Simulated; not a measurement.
A series of calculations on Co2C

### Relaxation

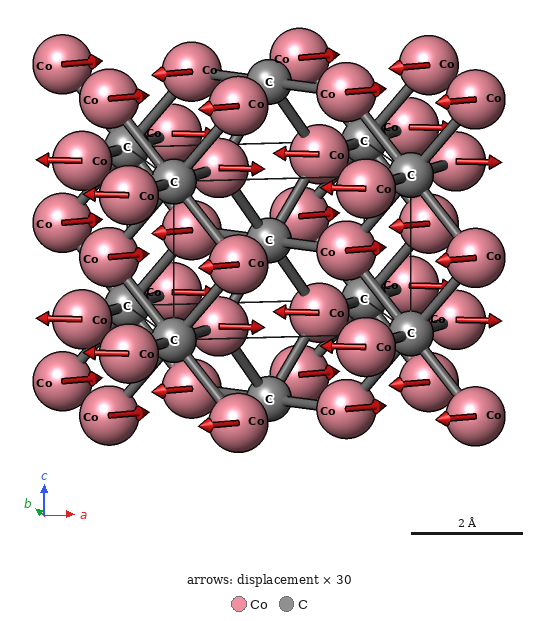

A relaxation of crystalline Co2C (set up in Pnnm). The starting structure is drawn; red arrows show the displacements, 30 times their true length.

The picture is a ball-and-stick view of the cell of the calculation, seen slightly off an axis.

Case: the database's cell, atoms relaxed.

These are results of DFT PBEsol, scalar-relativistic, plane waves, PAW, not measurements. Settings: plane-wave cutoff 420 eV; k-point mesh 8 × 8 × 12; occupations gaussian; smearing width 0.1 eV; no spin polarisation; atoms relaxed in a fixed cell; force threshold 0.01 eV/Å; at most 40 steps.

**Atoms of which element are displaced furthest, and by how much?**

Cobalt: up to 0.029 Å, against 0.000 Å for carbon.

**What did the optimiser do to the structure, and how much energy did it gain?**

After 3 geometry steps the energy has fallen by 2.0 meV per atom. Largest force component: 0.26 eV/Å at the start, 0.0023 eV/Å at the end. The largest moves, 0.029 Å, are those of Co atoms. C stays in place. The cell doesn't change. Near-neighbour distances that change, for instance: Co–Co 2.515 → 2.481 Å, C–Co 1.918 → 1.907 Å. The space group stays Pnnm (No. 58). Cost: 96 s on 1 thread of Arm Neoverse V2, with other jobs on the host, peak memory 0.57 GiB.

Limits of the set-up: an element that often carries a moment was run without spin polarisation.

### Relaxation

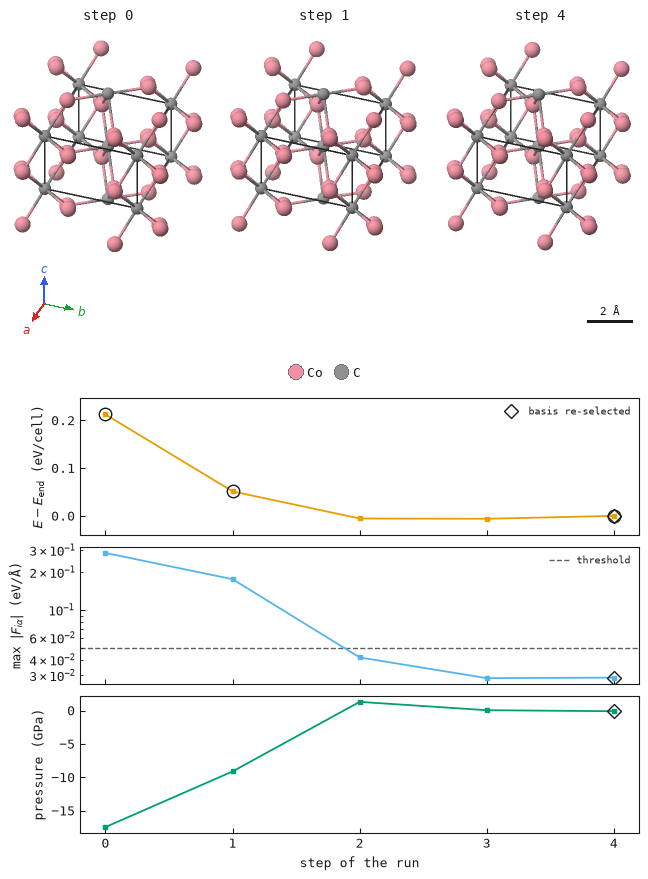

Frames of a relaxation of crystalline Co2C (set up in Pnnm) (coarse preliminary run), marked on the history of the run. Style: ball-and-stick. Shown: the cell of the calculation, from a free direction.

These are results of DFT PBEsol, scalar-relativistic, plane waves, PAW, not measurements.

The input:
```yaml
crystal:
  lattice:
    - [4.3707, 0.0, 0.0]
    - [0.0, 4.4465, 0.0]
    - [0.0, 0.0, 2.8969]
  atoms:
    - { symbol: Co, position: [0.742, 0.653, 0.0] }
    - { symbol: Co, position: [0.242, 0.847, 0.5] }
    - { symbol: Co, position: [0.258, 0.347, 0.0] }
    - { symbol: Co, position: [0.758, 0.153, 0.5] }
    - { symbol: C, position: [0.0, 0.0, 0.0] }
    - { symbol: C, position: [0.5, 0.5, 0.5] }
basis:
  ecutwfc: 420
kpoints:
  mp_grid: { grid: [4, 4, 8] }
hamiltonian:
  xc: pbesol
scf:
  occupations: { method: gaussian, width: 0.1 }
output:
  forces: true
  stress: true
  eigenvalues: true
relax:
  adjacent_minimum: "off"
  f_tol: 0.05
  max_steps: 80
  cell: { stress_tol: 0.5 }
```

Launched with:
```bash
dft run input.yaml --threads 1 --pin off --max-ram 2560MiB --backend cpu --events-out ev --progress --plain --runs-dir out
```

> Describe the path.

The largest moves relative to the cell, 0.016 Å, are those of Co1, Co2, Co3 and Co4. Co1 goes roughly along −b. C stays in place. The volume changes by −6.3 %, with a 4.371 → 4.313 Å (−1.3 %), b 4.447 → 4.305 Å (−3.2 %), c 2.897 → 2.841 Å (−1.9 %). Near-neighbour distances that change, for instance: Co1–Co3 2.515 → 2.455 Å, Co1–C6 1.918 → 1.877 Å, Co1–C5 1.911 → 1.874 Å. The space group stays Pnnm (No. 58). Over 3 accepted moves (4 points after the start) the energy falls by 0.212 eV per cell of the calculation. The largest force component goes from 0.29 to 0.029 eV/Å. Pressure: −17.45 GPa at the start and −0.10 GPa at the end. At 1 point the geometry stayed and the basis and grid were re-selected for the new cell (energy shift of 6.0 meV per cell of the calculation at most each time). The run took 36 s on 1 thread of Arm Neoverse V2, on a shared host, peak memory 0.38 GiB. Energy changes below include the shifts from bases selected anew. From step 0 to 1: volume −3.3 %, energy −0.161 eV per cell of the calculation. From step 1 to 4: volume −3.1 %, energy −51.3 meV per cell of the calculation.

Limits of the set-up: an element that often carries a moment was run without spin polarisation.

### A change

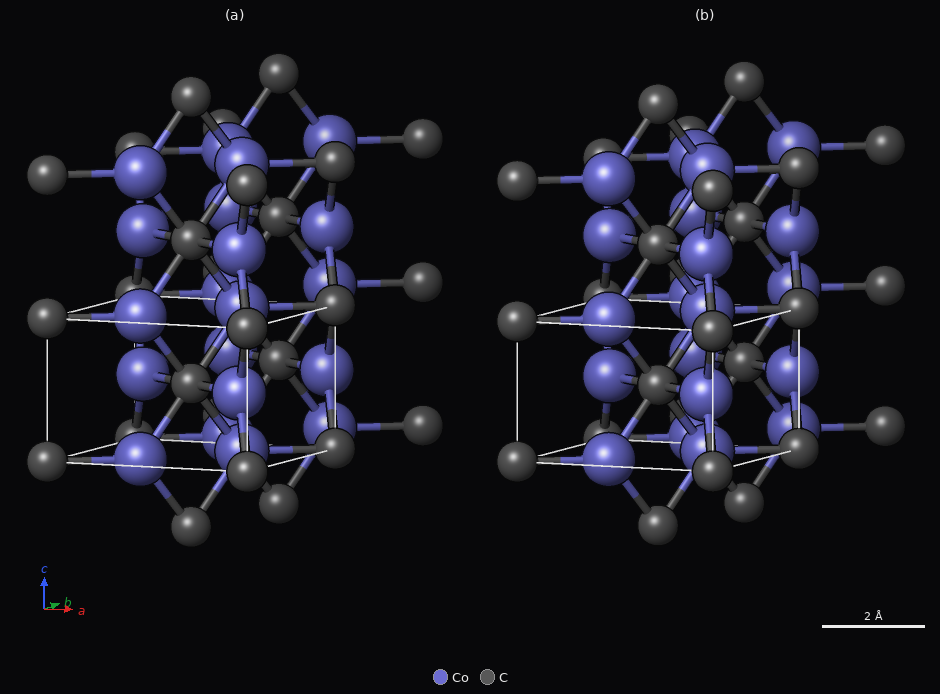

Left: a crystal of Co2C (set up in Pnnm). Right: the same structure after one change, at the same scale. The picture is a ball-and-stick view of the cell of the calculation, reduced to other axes, repeated 1 × 2 × 2 with one cell outlined, seen slightly off an axis. Lengths and directions refer to the drawn axes.

The calculation used DFT PBEsol, scalar-relativistic, plane waves, PAW. Set-up: plane-wave cutoff 420 eV; k-point mesh 8 × 8 × 12; occupations gaussian; smearing width 0.1 eV; no spin polarisation.

> Which change leads from the left to the right?

The volume is changed by −6.0 %. The cell's shape and the atoms are relaxed at that volume.

> How do the computed properties respond?

The drawn cell changes as follows: a 4.301 → 4.205 Å (−2.2 %), b 4.313 → 4.234 Å (−1.8 %), c 2.841 → 2.782 Å (−2.1 %); the volume changes by −6.0 %. The largest moves relative to the cell, 0.029 Å, are those of Co atoms. C stays in place. Some distances before and after: C–Co 1.877 → 1.840 to 1.846 Å. The space group stays Pnnm (No. 58). The energy rises by 31.8 meV per atom. Pressure: 0.0 GPa before, 20.7 GPa after.

Limits of the set-up: an element that often carries a moment was run without spin polarisation.
